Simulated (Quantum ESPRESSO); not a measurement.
**Run report: NiSi2, band-structure run**

System: NiSi2 (Fm-3m, 3 atoms in the cell).
Method: Kohn-Sham DFT of a periodic cell, r2SCAN, SG15 PBE 1.2, spin-polarised (Quantum ESPRESSO 7.5).

The structure derives from an entry of the Crystallography Open Database.

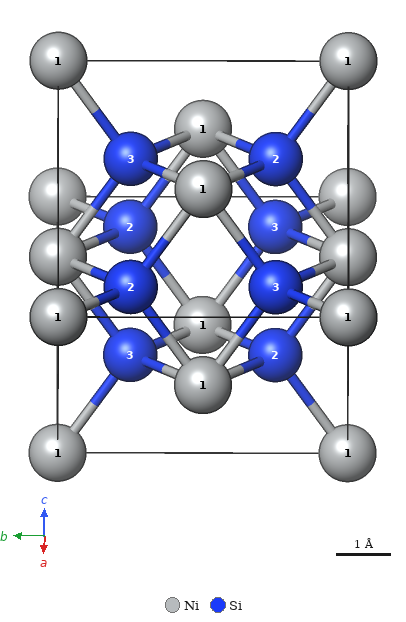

**Figure 1.** The input geometry (ball-and-stick view of the cell 4 times as large as that of the calculation, set on its symmetry axes, seen at an oblique angle; atoms are numbered from 1 in the order of the input).

### Results in brief

| quantity | value |
| --- | --- |
| outcome | converged |
| space group (tolerance 0.01 Å) | Fm-3m (225) |
| electrons treated | 26 |
| free energy | −4410.3642 eV |
| Fermi energy of the self-consistent step | 13.664 eV |
| gap on the k-point mesh | none (metallic) |
| net moment of the cell | 0.00 μB |
| integrated absolute moment | 0.00 μB |
| largest force (length of the vector) | under 0.001 eV/Å |
| hardware | 4 threads of Intel Xeon (Granite Rapids), 96 GiB of memory available, shared host |
| wall time | 3.9 min (CPU time 15 min) |
| peak memory | 0.76 GiB |

Further notes kept with the run: potentials made for another functional. Notes on the run: SCF correction compared to forces is large. Points of doubt noted for this run: coarse mesh; potentials made for another functional.

### Input
```
&CONTROL
  calculation = 'scf'
  prefix = 'pwscf'
  outdir = './tmp'
  pseudo_dir = './pseudo'
  tprnfor = .true.
  disk_io = 'low'
/
&SYSTEM
  ibrav = 0
  nat = 3
  ntyp = 2
  ecutwfc = 70
  nbnd = 23
  input_dft = 'r2scan'
  occupations = 'smearing'
  smearing = 'fd'
  degauss = 0.00367493
  nspin = 2
  starting_magnetization(1) = 0.0556
  starting_magnetization(2) = 0
  nosym = .true.
/
&ELECTRONS
  conv_thr = 1d-08
  electron_maxstep = 120
  mixing_beta = 0.3
/
ATOMIC_SPECIES
Ni    58.6934 Ni_ONCV_PBE-1.2.upf
Si    28.0850 Si_ONCV_PBE-1.2.upf
CELL_PARAMETERS angstrom
   0.0000000000    2.7030000000    2.7030000000
   2.7030000000    0.0000000000    2.7030000000
   2.7030000000    2.7030000000    0.0000000000
ATOMIC_POSITIONS crystal
Ni     0.0000000000    0.0000000000    0.0000000000
Si     0.7500000000    0.7500000000    0.7500000000
Si     0.2500000000    0.2500000000    0.2500000000
K_POINTS automatic
7 7 7 0 0 0
```

### File bands.in
```
&CONTROL
  calculation = 'bands'
  prefix = 'pwscf'
  outdir = './tmp'
  pseudo_dir = './pseudo'
  disk_io = 'low'
  verbosity = 'high'
/
&SYSTEM
  ibrav = 0
  nat = 3
  ntyp = 2
  ecutwfc = 70
  nbnd = 23
  input_dft = 'r2scan'
  occupations = 'smearing'
  smearing = 'fd'
  degauss = 0.00367493
  nspin = 2
  starting_magnetization(1) = 0.0556
  starting_magnetization(2) = 0
  nosym = .true.
/
&ELECTRONS
  conv_thr = 1d-08
  electron_maxstep = 120
  mixing_beta = 0.3
  diago_full_acc = .true.
  startingwfc = 'random'
/
ATOMIC_SPECIES
Ni    58.6934 Ni_ONCV_PBE-1.2.upf
Si    28.0850 Si_ONCV_PBE-1.2.upf
CELL_PARAMETERS angstrom
   0.0000000000    2.7030000000    2.7030000000
   2.7030000000    0.0000000000    2.7030000000
   2.7030000000    2.7030000000    0.0000000000
ATOMIC_POSITIONS crystal
Ni     0.0000000000    0.0000000000    0.0000000000
Si     0.7500000000    0.7500000000    0.7500000000
Si     0.2500000000    0.2500000000    0.2500000000
K_POINTS crystal
60
 0.0000000000  0.0000000000  0.0000000000 1
 0.0625000000  0.0000000000  0.0625000000 1
 0.1250000000  0.0000000000  0.1250000000 1
 0.1875000000  0.0000000000  0.1875000000 1
 0.2500000000  0.0000000000  0.2500000000 1
 0.3125000000  0.0000000000  0.3125000000 1
 0.3750000000  0.0000000000  0.3750000000 1
 0.4375000000  0.0000000000  0.4375000000 1
 0.5000000000  0.0000000000  0.5000000000 1
 0.5000000000  0.0625000000  0.5625000000 1
 0.5000000000  0.1250000000  0.6250000000 1
 0.5000000000  0.1875000000  0.6875000000 1
 0.5000000000  0.2500000000  0.7500000000 1
 0.4375000000  0.3125000000  0.7500000000 1
 0.3750000000  0.3750000000  0.7500000000 1
 0.3375000000  0.3375000000  0.6750000000 1
 0.3000000000  0.3000000000  0.6000000000 1
 0.2625000000  0.2625000000  0.5250000000 1
 0.2250000000  0.2250000000  0.4500000000 1
 0.1875000000  0.1875000000  0.3750000000 1
 0.1500000000  0.1500000000  0.3000000000 1
 0.1125000000  0.1125000000  0.2250000000 1
 0.0750000000  0.0750000000  0.1500000000 1
 0.0375000000  0.0375000000  0.0750000000 1
 0.0000000000  0.0000000000  0.0000000000 1
 0.0625000000  0.0625000000  0.0625000000 1
 0.1250000000  0.1250000000  0.1250000000 1
 0.1875000000  0.1875000000  0.1875000000 1
 0.2500000000  0.2500000000  0.2500000000 1
 0.3125000000  0.3125000000  0.3125000000 1
 0.3750000000  0.3750000000  0.3750000000 1
 0.4375000000  0.4375000000  0.4375000000 1
 0.5000000000  0.5000000000  0.5000000000 1
 0.5250000000  0.4500000000  0.5250000000 1
 0.5500000000  0.4000000000  0.5500000000 1
 0.5750000000  0.3500000000  0.5750000000 1
 0.6000000000  0.3000000000  0.6000000000 1
 0.6250000000  0.2500000000  0.6250000000 1
 0.5833333333  0.2500000000  0.6666666667 1
 0.5416666667  0.2500000000  0.7083333333 1
 0.5000000000  0.2500000000  0.7500000000 1
 0.5000000000  0.2857142857  0.7142857143 1
 0.5000000000  0.3214285714  0.6785714286 1
 0.5000000000  0.3571428571  0.6428571429 1
 0.5000000000  0.3928571429  0.6071428571 1
 0.5000000000  0.4285714286  0.5714285714 1
 0.5000000000  0.4642857143  0.5357142857 1
 0.5000000000  0.5000000000  0.5000000000 1
 0.4821428571  0.4821428571  0.5357142857 1
 0.4642857143  0.4642857143  0.5714285714 1
 0.4464285714  0.4464285714  0.6071428571 1
 0.4285714286  0.4285714286  0.6428571429 1
 0.4107142857  0.4107142857  0.6785714286 1
 0.3928571429  0.3928571429  0.7142857143 1
 0.3750000000  0.3750000000  0.7500000000 1
 0.6250000000  0.2500000000  0.6250000000 1
 0.5937500000  0.1875000000  0.5937500000 1
 0.5625000000  0.1250000000  0.5625000000 1
 0.5312500000  0.0625000000  0.5312500000 1
 0.5000000000  0.0000000000  0.5000000000 1
```

Run as:
```bash
OMP_NUM_THREADS=1 mpirun -n 4 pw.x -nk 4 -in pw.in > pw.out
OMP_NUM_THREADS=1 mpirun -n 4 pw.x -nk 4 -in bands.in > bands.out
```

### Output
```
This program is part of the open-source Quantum ESPRESSO suite
     for quantum simulation of materials; please cite
         "P. Giannozzi et al., J. Phys.:Condens. Matter 21 395502 (2009);
         "P. Giannozzi et al., J. Phys.:Condens. Matter 29 465901 (2017);
         "P. Giannozzi et al., J. Chem. Phys. 152 154105 (2020);
          URL
     in publications or presentations arising from this work. More details at

     IMPORTANT: XC functional enforced from input :
     Exchange-correlation= R2SCAN
                           (   0   0   0   0   0 497 498)
     Any further DFT definition will be discarded
     Please, verify this is what you really want

     K-points division:     npool     =       4
     Subspace diagonalization in iterative solution of the eigenvalue problem:
     a serial algorithm will be used

     G-vector sticks info
     --------------------
     sticks:   dense  smooth     PW     G-vecs:    dense   smooth      PW
     Sum        1015    1015    313                21187    21187    3527

     Using Slab Decomposition

     bravais-lattice index     =            0
     lattice parameter (alat)  =       7.2237  a.u.
     unit-cell volume          =     266.5414 (a.u.)^3
     number of atoms/cell      =            3
     number of atomic types    =            2
     number of electrons       =        26.00
     number of Kohn-Sham states=           23
     kinetic-energy cutoff     =      70.0000  Ry
     charge density cutoff     =     280.0000  Ry
     scf convergence threshold =      1.0E-08
     mixing beta               =       0.3000
     number of iterations used =            8  plain     mixing
     Exchange-correlation= R2SCAN
                           (   0   0   0   0   0 497 498)

     celldm(1)=   7.223703  celldm(2)=   0.000000  celldm(3)=   0.000000
     celldm(4)=   0.000000  celldm(5)=   0.000000  celldm(6)=   0.000000

     crystal axes: (cart. coord. in units of alat)
               a(1) = (   0.000000   0.707107   0.707107 )
               a(2) = (   0.707107   0.000000   0.707107 )
               a(3) = (   0.707107   0.707107   0.000000 )

     reciprocal axes: (cart. coord. in units 2 pi/alat)
               b(1) = ( -0.707107  0.707107  0.707107 )
               b(2) = (  0.707107 -0.707107  0.707107 )
               b(3) = (  0.707107  0.707107 -0.707107 )

     PseudoPot. # 1 for Ni read from file:
     Ni_ONCV_PBE-1.2.upf
     Pseudo is Norm-conserving, Zval = 18.0
     Generated using ONCVPSP code by D. R. Hamann
     Using radial grid of  602 points,  6 beta functions with:
                l(1) =   0
                l(2) =   0
                l(3) =   1
                l(4) =   1
                l(5) =   2
                l(6) =   2

     PseudoPot. # 2 for Si read from file:
     Si_ONCV_PBE-1.2.upf
     Pseudo is Norm-conserving, Zval =  4.0
     Generated using ONCVPSP code by D. R. Hamann
     Using radial grid of  602 points,  4 beta functions with:
                l(1) =   0
                l(2) =   0
                l(3) =   1
                l(4) =   1

     atomic species   valence    mass     pseudopotential
     Ni               18.00    58.69340     Ni( 1.00)
     Si                4.00    28.08500     Si( 1.00)

     Starting magnetic structure
     atomic species   magnetization
     Ni              0.056
     Si              0.000

     No symmetry found

   Cartesian axes

     site n.     atom                  positions (alat units)
         1        Ni     tau(   1) = (   0.0000000   0.0000000   0.0000000  )
         2        Si     tau(   2) = (   1.0606602   1.0606602   1.0606602  )
         3        Si     tau(   3) = (   0.3535534   0.3535534   0.3535534  )

     number of k points=   172  Fermi-Dirac smearing, width (Ry)=  0.0037

     Number of k-points >= 100: set verbosity='high' to print them.

     Dense  grid:    21187 G-vectors     FFT dimensions: (  40,  40,  40)

     WARNING: libxc functional with ID  497 depends
      on external parameters: check the user_guide of
      QE if you need to modify them or to check their
      default values.

     WARNING: libxc functional with ID  498 depends
      on external parameters: check the user_guide of
      QE if you need to modify them or to check their
      default values.
     Generating pointlists ...
     new r_m :   0.2526 (alat units)  1.8247 (a.u.) for type    1
     new r_m :   0.2526 (alat units)  1.8247 (a.u.) for type    2

     Initial potential from superposition of free atoms

     starting charge      25.8761, renormalised to      26.0000
     Starting wfcs are random

     Self-consistent Calculation

     iteration #  1     ecut=    70.00 Ry     beta= 0.30
     Davidson diagonalization with overlap
     ethr =  1.00E-02,  avg # of iterations = 10.7

     total energy              =    -324.13863890 Ry
     estimated scf accuracy    <      22.12059673 Ry

     total magnetization       =     0.11 Bohr mag/cell
     absolute magnetization    =     0.30 Bohr mag/cell

     iteration #  2     ecut=    70.00 Ry     beta= 0.30
     Davidson diagonalization with overlap
     ethr =  1.00E-02,  avg # of iterations =  1.0

     total energy              =    -324.12399402 Ry
     estimated scf accuracy    <      12.06691841 Ry

     total magnetization       =     0.12 Bohr mag/cell
     absolute magnetization    =     0.34 Bohr mag/cell

     iteration #  3     ecut=    70.00 Ry     beta= 0.30
     Davidson diagonalization with overlap
     ethr =  1.00E-02,  avg # of iterations =  1.0

     total energy              =    -324.11523628 Ry
     estimated scf accuracy    <       1.50400783 Ry

     total magnetization       =     0.02 Bohr mag/cell
     absolute magnetization    =     0.13 Bohr mag/cell

     iteration #  4     ecut=    70.00 Ry     beta= 0.30
     Davidson diagonalization with overlap
     ethr =  5.78E-03,  avg # of iterations =  1.0

     total energy              =    -324.15306487 Ry
     estimated scf accuracy    <       0.09067596 Ry

     total magnetization       =     0.07 Bohr mag/cell
     absolute magnetization    =     0.16 Bohr mag/cell

     iteration #  5     ecut=    70.00 Ry     beta= 0.30
     Davidson diagonalization with overlap
     ethr =  3.49E-04,  avg # of iterations =  1.2

     total energy              =    -324.15500823 Ry
     estimated scf accuracy    <       0.00824220 Ry

     total magnetization       =     0.07 Bohr mag/cell
     absolute magnetization    =     0.13 Bohr mag/cell

     iteration #  6     ecut=    70.00 Ry     beta= 0.30
     Davidson diagonalization with overlap
     ethr =  3.17E-05,  avg # of iterations =  2.5

     total energy              =    -324.15529619 Ry
     estimated scf accuracy    <       0.00886692 Ry

     total magnetization       =     0.06 Bohr mag/cell
     absolute magnetization    =     0.11 Bohr mag/cell

     iteration #  7     ecut=    70.00 Ry     beta= 0.30
     Davidson diagonalization with overlap
     ethr =  3.17E-05,  avg # of iterations =  1.0

     total energy              =    -324.15573140 Ry
     estimated scf accuracy    <       0.00081268 Ry

     total magnetization       =     0.04 Bohr mag/cell
     absolute magnetization    =     0.07 Bohr mag/cell

     iteration #  8     ecut=    70.00 Ry     beta= 0.30
     Davidson diagonalization with overlap
     ethr =  3.13E-06,  avg # of iterations =  3.3

     total energy              =    -324.15575610 Ry
     estimated scf accuracy    <       0.00012113 Ry

     total magnetization       =     0.03 Bohr mag/cell
     absolute magnetization    =     0.05 Bohr mag/cell

     iteration #  9     ecut=    70.00 Ry     beta= 0.30
     Davidson diagonalization with overlap
     ethr =  4.66E-07,  avg # of iterations =  1.1

     total energy              =    -324.15578205 Ry
     estimated scf accuracy    <       0.00000603 Ry

     total magnetization       =     0.01 Bohr mag/cell
     absolute magnetization    =     0.03 Bohr mag/cell

     iteration # 10     ecut=    70.00 Ry     beta= 0.30
     Davidson diagonalization with overlap
     ethr =  2.32E-08,  avg # of iterations =  2.0

     total energy              =    -324.15578465 Ry
     estimated scf accuracy    <       0.00001122 Ry

     total magnetization       =     0.01 Bohr mag/cell
     absolute magnetization    =     0.02 Bohr mag/cell

     iteration # 11     ecut=    70.00 Ry     beta= 0.30
     Davidson diagonalization with overlap
     ethr =  2.32E-08,  avg # of iterations =  2.0

     total energy              =    -324.15578626 Ry
     estimated scf accuracy    <       0.00000110 Ry

     total magnetization       =     0.01 Bohr mag/cell
     absolute magnetization    =     0.01 Bohr mag/cell

     iteration # 12     ecut=    70.00 Ry     beta= 0.30
     Davidson diagonalization with overlap
     ethr =  4.25E-09,  avg # of iterations =  2.1

     total energy              =    -324.15578820 Ry
     estimated scf accuracy    <       0.00000003 Ry

     total magnetization       =     0.00 Bohr mag/cell
     absolute magnetization    =     0.00 Bohr mag/cell

     iteration # 13     ecut=    70.00 Ry     beta= 0.30
     Davidson diagonalization with overlap
     ethr =  1.17E-10,  avg # of iterations =  3.4

     total energy              =    -324.15578825 Ry
     estimated scf accuracy    <       0.00000001 Ry

     total magnetization       =     0.00 Bohr mag/cell
     absolute magnetization    =     0.00 Bohr mag/cell

     iteration # 14     ecut=    70.00 Ry     beta= 0.30
     Davidson diagonalization with overlap
     ethr =  5.64E-11,  avg # of iterations =  2.3

     Magnetic moment per site  (integrated on atomic sphere of radius R)
     atom   1 (R=0.253)  charge= 16.6249  magn=  0.0002
     atom   2 (R=0.253)  charge=  1.7581  magn=  0.0001
     atom   3 (R=0.253)  charge=  1.7581  magn=  0.0001

     End of self-consistent calculation

     Number of k-points >= 100: set verbosity='high' to print the bands.

     the Fermi energy is    13.6644 ev

!    total energy              =    -324.15578830 Ry
     estimated scf accuracy    <          8.9E-10 Ry
     smearing contrib. (-TS)   =      -0.00049441 Ry
     internal energy E=F+TS    =    -324.15529389 Ry

     The total energy is F=E-TS. E is the sum of the following terms:
     one-electron contribution =    -228.21054896 Ry
     hartree contribution      =     125.17489271 Ry
     xc contribution           =     -35.32617374 Ry
     ewald contribution        =    -185.79346389 Ry

     total magnetization       =     0.00 Bohr mag/cell
     absolute magnetization    =     0.00 Bohr mag/cell

     convergence has been achieved in  14 iterations

     Forces acting on atoms (cartesian axes, Ry/au):

     atom    1 type  1   force =    -0.00000022    0.00000044   -0.00000011
     atom    2 type  2   force =     0.00000010   -0.00000023    0.00000004
     atom    3 type  2   force =     0.00000011   -0.00000021    0.00000007

     Total force =     0.000001     Total SCF correction =     0.000036
     SCF correction compared to forces is large: reduce conv_thr to get better values

=------------------------------------------------------------------------------=
   JOB DONE.
=------------------------------------------------------------------------------=
```

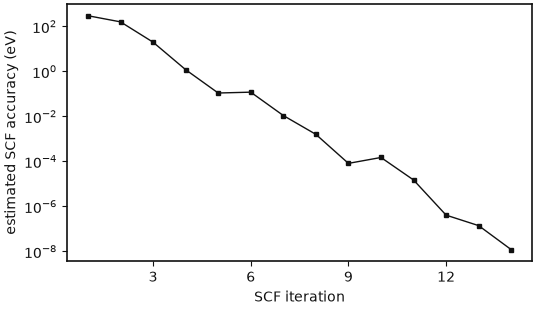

**Figure 2.** Convergence of the self-consistent field: estimated SCF accuracy against the iteration. The field takes 14 iterations in all.
